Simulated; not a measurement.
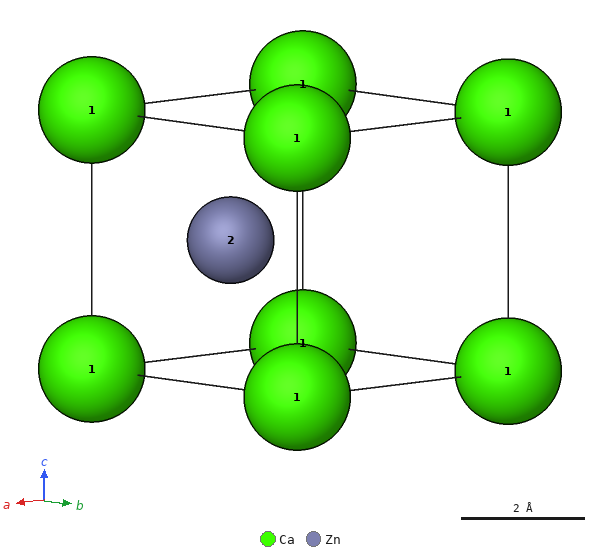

The starting point is a symmetric starting cell of CaZn. Style: spheres-only. Shown: the cell of the calculation, from a free direction.

All numbers below come from an electronic-structure code, DFT PBEsol, scalar-relativistic, plane waves, PAW. (plane-wave cutoff 420 eV; k-point mesh 12 × 12 × 10; occupations gaussian; smearing width 0.1 eV; no spin polarisation)

The variant: The cell is strained by −2.1 % along c and +0.9 % across it (volume −0.3 %), the atoms keeping their fractional coordinates. No relaxation follows. The starting cell wasn't computed here and needn't be at equilibrium, so pressure and forces aren't due to the change alone.

The input:
```yaml
crystal:
  lattice:
    - [3.9542957403, 0.0, 0.0]
    - [-1.9771478702, 3.4245205652, 0.0]
    - [0.0, 0.0, 4.2406375502]
  atoms:
    - { symbol: Ca, position: [0.0, 0.0, 0.0] }
    - { symbol: Zn, position: [0.66666667, 0.33333333, 0.5] }
basis:
  ecutwfc: 420
kpoints:
  mp_grid: { grid: [12, 12, 10] }
hamiltonian:
  xc: pbesol
scf:
  occupations: { method: gaussian, width: 0.1 }
output:
  forces: true
  stress: true
  eigenvalues: true
```

### What does the calculation give for the changed structure?

The pressure is −1.6 GPa (not all of it need come from the change, since the unchanged cell can be under pressure at this level too). The principal stresses (compression positive) are −1.8 GPa along c and −1.6 GPa across it. All forces vanish by symmetry. Some distances before and after: Ca–Zn 3.131 → 3.116 Å. The space group stays P-6m2 (No. 187).

Drawn alike, the variant:

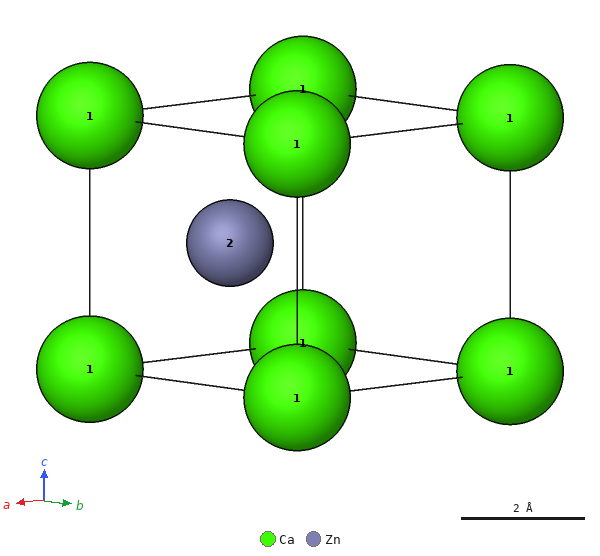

Cost: the PBEsol single point behind this (2 atoms in its input) needed 4 s on one thread (processor not recorded). The program was a development build.
